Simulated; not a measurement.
# Two runs on Al₇As₈

System: Al₇As₈ (defect cell, 15 atoms in the cell, total charge −2).
Method of the first run: DFT PBE, scalar-relativistic, plane waves, PAW, spin-polarised.

The structure derives from a Materials Project entry. Text and figures count atoms from 1; the logs count them from 0 in places.

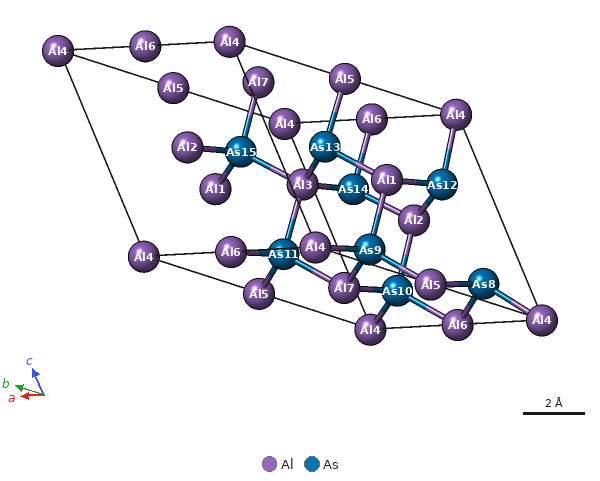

Figure 1. The starting structure (ball-and-stick view of the cell of the calculation, seen at an oblique angle; atoms are numbered from 1 in the order of the input). Near neighbours in the crystal (not all of them lie inside the picture): Al has 4 As at 2.48 to 2.51 Å; As has 3 Al at 2.48 Å; As has 4 Al at 2.49 to 2.51 Å.

Input file, the first run:
```yaml
crystal:
  lattice:
    - [0.0, 5.727912321, -5.727912321]
    - [5.727912321, 5.727912321, 0.0]
    - [5.727912321, 0.0, -5.727912321]
  atoms:
    - { symbol: Al, position: [0.0043630257, 0.4956369743, 0.5043630257] }
    - { symbol: Al, position: [0.4956369743, 0.0043630257, 0.5043630257] }
    - { symbol: Al, position: [0.4956369743, 0.4956369743, 0.5043630257] }
    - { symbol: Al, position: [0.0043630257, 0.0043630257, 0.9956369743] }
    - { symbol: Al, position: [0.0043630257, 0.4956369743, 0.9956369743] }
    - { symbol: Al, position: [0.4956369743, 0.0043630257, 0.9956369743] }
    - { symbol: Al, position: [0.5, 0.5, 1.0] }
    - { symbol: As, position: [0.1205892785, 0.1205892785, 0.1382321644], spin: 0.25 }
    - { symbol: As, position: [0.123249807, 0.6255833977, 0.1255833977] }
    - { symbol: As, position: [0.6255833977, 0.123249807, 0.1255833977] }
    - { symbol: As, position: [0.6255833977, 0.6255833977, 0.1255833977] }
    - { symbol: As, position: [0.1205892785, 0.1205892785, 0.6205892785], spin: 0.25 }
    - { symbol: As, position: [0.1205892785, 0.6382321644, 0.6205892785], spin: 0.25 }
    - { symbol: As, position: [0.6382321644, 0.1205892785, 0.6205892785], spin: 0.25 }
    - { symbol: As, position: [0.6255833977, 0.6255833977, 0.623249807] }
  host:
    lattice:
      - [0.0, 2.8639561605, 2.8639561605]
      - [2.8639561605, 0.0, 2.8639561605]
      - [2.8639561605, 2.8639561605, 0.0]
    atoms:
      - { symbol: Al, position: [0.0, 0.0, 0.0] }
      - { symbol: As, position: [0.75, 0.75, 0.75] }
total_charge: -2
basis:
  ecutwfc: 420
  xc_grid: 2
kpoints:
  mp_grid: { grid: [2, 2, 2], shift: [0.0, 0.0, 0.0] }
hamiltonian:
  xc: pbe
scf:
  occupations: { method: gaussian, width: 0.01 }
output:
  forces: true
  stress: false
  eigenvalues: true
  populations: true
  charged_corrections:
    defect_position: [0.0, 0.0, 0.5]
    epsilon: [[11.5641, 0.0, 0.0], [0.0, 11.5641, 0.0], [0.0, 0.0, 11.5641]]
magnetization:
  spin_polarized: true
relax:
  adjacent_minimum: "off"
  f_tol: 0.025
  max_steps: 45
```

Launched with:
```bash
dft run input.yaml --threads 4 --pin off --max-ram 8192MiB --backend cpu --events-out ev --progress --plain --runs-dir out
```

Hardware: 4 threads of AMD EPYC (Zen 4), 16 GiB of memory available, shared host.

Output, shortened to warnings, some set-up lines, iterations and results (the first run):
```
Basis set: ecut = 420 eV, 7391 PW (Γ), exchange–correlation on 120×120×120 points (8 copies of the dense FFT grid, shifted against one another)
Symmetry: 24 space group operations
k-points: 3 of 8
Initial density: superposition of atomic densities (chi_scale 0.1, normalization cell)
[...]
SCF iter   1: F=—  HF=-42604.601779 eV  |F-HF|=—  |Δ(HF+E_count)|=         —  Δρ=2.62e-2 (↑2.62e-2 ↓1.83e-2)  dr2=4.86e0  dr2_m=3.04e-1  M=0.250 μB ∫|m|=0.265 μB  β_m=0.30  …
SCF iter   2: F=—  HF=-42604.038629 eV  |F-HF|=—  |Δ(HF+E_count)|=   5.63e-1  Δρ=1.92e-2 (↑1.92e-2 ↓1.39e-2)  dr2=2.77e0  dr2_m=1.50e-1  M=0.250 μB ∫|m|=0.262 μB  β_m=0.30  …
SCF iter   3: F=—  HF=-42603.372467 eV  |F-HF|=—  |Δ(HF+E_count)|=   6.66e-1  Δρ=5.58e-3 (↑4.32e-3 ↓5.58e-3)  dr2=1.01e-1  dr2_m=7.31e-2  M=0.250 μB ∫|m|=0.260 μB  β_m=0.30  …
SCF iter   4: F=—  HF=-42603.354189 eV  |F-HF|=—  |Δ(HF+E_count)|=   1.83e-2  Δρ=3.75e-3 (↑3.06e-3 ↓3.75e-3)  dr2=2.41e-2  dr2_m=3.61e-2  M=0.250 μB ∫|m|=0.259 μB  β_m=0.30  …
SCF iter   5: F=—  HF=-42603.365999 eV  |F-HF|=—  |Δ(HF+E_count)|=   1.18e-2  Δρ=2.58e-3 (↑2.14e-3 ↓2.58e-3)  dr2=5.77e-3  dr2_m=1.79e-2  M=0.250 μB ∫|m|=0.258 μB  β_m=0.30  …
[... 25 lines ...]
relax step   3: F+E_penalty+E_count = -42603.50804151 eV  Δ(F+E_penalty+E_count) = -3.270e-2 eV  max|allowed force component| = 1.060e-2 eV/Å  Δτ_max = 0.0396 Å  (7 SCF …
SCF iter   1: F=—  HF=-42603.508042 eV  |F-HF|=—  |Δ(HF+E_count)|=         —  Δρ=1.87e-6 (↑1.86e-6 ↓1.87e-6)  dr2=7.19e-8  dr2_m=7.31e-11  M=0.250 μB ∫|m|=0.256 μB  β_m=0.30  …
SCF iter   2: F=-42603.508042 eV  HF=-42603.508042 eV  |F-HF|=2.16e-8  |Δ(HF+E_count)|=   2.62e-8  Δρ=1.34e-6 (↑1.34e-6 ↓1.34e-6)  dr2=3.76e-8  dr2_m=3.96e-11  M=0.250 μB …
SCF 4 converged in 2 iterations: F = -42603.508042 eV  dr2 = 3.76e-8
relax step   4: F+E_penalty+E_count = -42603.50804157 eV  Δ(F+E_penalty+E_count) = -6.222e-8 eV  max|allowed force component| = 1.061e-2 eV/Å  Δτ_max = 0.0000 Å  (2 SCF …
SCF converged after 2 iterations
Magnetization: 0.2500 μB (71.6250 up, 71.3750 down)
Absolute magnetization: 0.2533 μB (∫|ρ↑−ρ↓|, with the PAW one-centre terms)
Spin contamination: 0.0003 ħ² per cell (⟨S²⟩ above its minimum at these occupations)
Per-site moments (μB) at R_I (Å): [(0.0017255675785805835, 1.0218731784204964), (0.001725567578580612, 1.0218731784204964), (0.001725567578580604, 1.0218731784204962), (0.001725567578580598, 1.021873178420496), (0.0017255675785805605, 1.0218731784204964), (0.0017255675785805807, …
Free energy (F): -42603.508042 eV
Harris-Foulkes:  -42603.508042 eV  (|F-HF|=2.16e-8)
Internal energy: -42603.505795 eV  (E = F + TS)
E sigma→0 (E₀):  -42603.506918 eV
Entropy (-TS):   -0.002247 eV (-0.150 meV/atom)
Fermi energy:    5.920627 eV
--- Per-component energies (eV) ---
  E_band       = -2234.996755
  E_kinetic    = 998.495034
  E_local      = -17193.255063  (includes V_loc(G=0)·N_el)
  E_nonlocal   = -5291.442823
  E_hartree    = 9136.728037
  E_xc         = -923.462839
  E_vxc        = -851.649597  (∫ρ·V_xc dr)
  E_paw        = -17954.236122  (= ΣΔE_a)
  E_vpaw       = 1829.389788  (= ΣTr[D̂ρ^β])
  E_aug_tail   = 0.000055  (compensation charges beyond the density's cutoff)
  E_ewald      = -11376.332073
  E_smearing   = -0.002247  (= −TS)
  E_closure    = -0.000000  (closes the sum)
  E_deformation_potential = -23.654909  (in the stress; not in F)
  Σ components = -42603.508042   (vs F -42603.508042, Δ=0.00e0)
--- Forces (eV/Å), atoms counted from 1 ---
  atom   1  Al     0.00000000     0.00000000    -0.00621464
  atom   2  Al     0.00621464     0.00000000     0.00000000
  atom   3  Al     0.00000000    -0.00621464     0.00000000
  atom   4  Al     0.00000000     0.00621464     0.00000000
  atom   5  Al    -0.00621464     0.00000000     0.00000000
  atom   6  Al     0.00000000     0.00000000     0.00621464
  atom   7  Al     0.00000000     0.00000000     0.00000000
  atom   8  As    -0.01060736     0.01060736     0.01060736
  atom   9  As     0.00024670    -0.00024670     0.00024670
  atom  10  As    -0.00024670    -0.00024670    -0.00024670
  atom  11  As     0.00024670     0.00024670    -0.00024670
  atom  12  As     0.01060736     0.01060736    -0.01060736
  atom  13  As    -0.01060736    -0.01060736    -0.01060736
[...]
```

The input of the second run differs as follows (lines with − go, lines with + come):
```diff
-  mp_grid: { grid: [2, 2, 2], shift: [0.0, 0.0, 0.0] }
+  mp_grid: { grid: [1, 1, 1], shift: [0.0, 0.0, 0.0] }
+  algorithm: direct_min
-  stress: false
-  populations: true
-  charged_corrections:
-    defect_position: [0.0, 0.0, 0.5]
-    epsilon: [[11.5641, 0.0, 0.0], [0.0, 11.5641, 0.0], [0.0, 0.0, 11.5641]]
```

How does the second run compare with the first run?

The free energy of the second run is 925.8 meV per atom higher, which comes mainly from the change of mesh; a solver setting shouldn't move a converged energy. The net moment of the cell goes from 0.25 to 1.00 μB. The irreducible k-points go from 3 to 1. On the same kind of shared host the second run took about 1.9 times as long.

Output, shortened to warnings, some set-up lines, iterations and results (the second run):
```
Basis set: ecut = 420 eV, 7391 PW (Γ), exchange–correlation on 120×120×120 points (8 copies of the dense FFT grid, shifted against one another)
Symmetry: 24 space group operations
k-points: 1
Initial density: superposition of atomic densities (chi_scale 0.1, normalization cell)
[...]
SCF iter   1: F=—  HF=-42590.550983 eV  |F-HF|=—  |Δ(HF+E_count)|=         —  Δρ=2.93e-2 (↑2.93e-2 ↓2.16e-2)  dr2=7.16e0  dr2_m=3.10e-1  M=1.000 μB ∫|m|=1.010 μB  β_m=0.30  …
SCF iter   2: F=—  HF=-42590.037738 eV  |F-HF|=—  |Δ(HF+E_count)|=   5.13e-1  Δρ=2.20e-2 (↑2.20e-2 ↓1.67e-2)  dr2=4.38e0  dr2_m=1.54e-1  M=1.000 μB ∫|m|=1.012 μB  β_m=0.30  …
SCF iter   3: F=—  HF=-42589.335071 eV  |F-HF|=—  |Δ(HF+E_count)|=   7.03e-1  Δρ=7.32e-3 (↑4.17e-3 ↓7.32e-3)  dr2=1.20e-1  dr2_m=7.64e-2  M=1.000 μB ∫|m|=1.030 μB  β_m=0.30  …
SCF iter   4: F=—  HF=-42589.339725 eV  |F-HF|=—  |Δ(HF+E_count)|=   4.65e-3  Δρ=4.71e-3 (↑3.19e-3 ↓4.71e-3)  dr2=5.92e-2  dr2_m=3.81e-2  M=1.000 μB ∫|m|=1.039 μB  β_m=1.00  …
SCF iter   5: F=—  HF=-42589.402949 eV  |F-HF|=—  |Δ(HF+E_count)|=   6.32e-2  Δρ=7.36e-4 (↑7.36e-4 ↓5.67e-4)  dr2=9.95e-3  dr2_m=2.72e-4  M=1.000 μB ∫|m|=1.082 μB  β_m=1.00  …
[... 38 lines ...]
SCF iter   2: F=—  HF=-42589.620770 eV  |F-HF|=—  |Δ(HF+E_count)|=   2.40e-8  Δρ=1.64e-6 (↑1.55e-6 ↓1.64e-6)  dr2=1.97e-7  dr2_m=4.61e-10  M=1.000 μB ∫|m|=1.241 μB  …
SCF iter   3: F=-42589.620770 eV  HF=-42589.620770 eV  |F-HF|=1.85e-9  |Δ(HF+E_count)|=   5.21e-8  Δρ=3.68e-7 (↑2.28e-7 ↓3.68e-7)  dr2=2.75e-9  dr2_m=2.06e-10  M=1.000 μB …
SCF iter   4: F=-42589.620770 eV  HF=-42589.620770 eV  |F-HF|=1.94e-9  |Δ(HF+E_count)|=  2.18e-11  Δρ=3.73e-7 (↑2.35e-7 ↓3.73e-7)  dr2=2.79e-9  dr2_m=2.13e-10  M=1.000 μB …
SCF 5 converged in 4 iterations: F = -42589.620770 eV  dr2 = 2.79e-9
relax step   5: F+E_penalty+E_count = -42589.62077027 eV  Δ(F+E_penalty+E_count) = -1.061e-7 eV  max|allowed force component| = 1.385e-2 eV/Å  Δτ_max = 0.0000 Å  (4 SCF …
SCF converged after 4 iterations
Magnetization: 1.0000 μB (72.0000 up, 71.0000 down)
Absolute magnetization: 1.2325 μB (∫|ρ↑−ρ↓|, with the PAW one-centre terms)
Spin contamination: 0.0656 ħ² per cell (⟨S²⟩ above its minimum at these occupations)
Per-site moments (μB) at R_I (Å): [(-0.0014118960168962172, 0.9946346834863429), (-0.0014118960168961778, 0.9946346834863429), (-0.0014118960168962333, 0.9946346834863431), (-0.0014118960168962252, 0.994634683486342), (-0.0014118960168961916, 0.9946346834863431), (-0.0014118960168961556, …
Free energy (F): -42589.620770 eV
Harris-Foulkes:  -42589.620770 eV  (|F-HF|=1.94e-9)
Internal energy: -42589.613057 eV  (E = F + TS)
E sigma→0 (E₀):  -42589.616914 eV
Entropy (-TS):   -0.007713 eV (-0.514 meV/atom)
Fermi energy:    6.746669 eV
--- Per-component energies (eV) ---
  E_band       = -2163.240603
  E_kinetic    = 1036.731094
  E_local      = -17404.021965  (includes V_loc(G=0)·N_el)
  E_nonlocal   = -5290.914802
  E_hartree    = 9269.557748
  E_xc         = -929.895983
  E_vxc        = -860.713721  (∫ρ·V_xc dr)
  E_paw        = -17962.357395  (= ΣΔE_a)
  E_vpaw       = 1816.562431  (= ΣTr[D̂ρ^β])
  E_aug_tail   = 0.000051  (compensation charges beyond the density's cutoff)
  E_ewald      = -11308.711805
  E_smearing   = -0.007713  (= −TS)
  E_closure    = 0.000000  (closes the sum)
  E_deformation_potential = -23.654909  (in the stress; not in F)
  Σ components = -42589.620770   (vs F -42589.620770, Δ=0.00e0)
--- Forces (eV/Å), atoms counted from 1 ---
  atom   1  Al    -0.00000000    -0.00000000    -0.01384570
  atom   2  Al     0.01384570    -0.00000000    -0.00000000
  atom   3  Al    -0.00000000    -0.01384570    -0.00000000
  atom   4  Al    -0.00000000     0.01384570     0.00000000
  atom   5  Al    -0.01384570    -0.00000000     0.00000000
  atom   6  Al    -0.00000000     0.00000000     0.01384570
  atom   7  Al     0.00000000    -0.00000000    -0.00000000
  atom   8  As     0.00156538    -0.00156538    -0.00156538
  atom   9  As     0.00118383    -0.00118383     0.00118383
  atom  10  As    -0.00118383    -0.00118383    -0.00118383
  atom  11  As     0.00118383     0.00118383    -0.00118383
  atom  12  As    -0.00156538    -0.00156538     0.00156538
  atom  13  As     0.00156538     0.00156538     0.00156538
[...]
```

The two runs side by side:

| quantity | the first run | the second run |
| --- | --- | --- |
| outcome | converged | converged |
| free energy per atom (eV) | −2840.2339 | −2839.3081 |
| energy per atom, smearing taken to zero (eV) | −2840.2338 | −2839.3078 |
| gap on the mesh (eV) | 0.00 | 0.00 |
| net moment of the cell (μB) | 0.25 | 1.00 |
| absolute moment of the cell (μB) | 0.25 | 1.23 |
| largest force (eV/Å) | 0.018 | 0.014 |
| SCF iterations | 27 | – |
| irreducible k-points | 3 | 1 |
| wall time (shared host) | 9.6 s | 18 s |

For the second run: These settings are looser than, or depart from, a standard set-up, so the numbers are not reference values for this system.
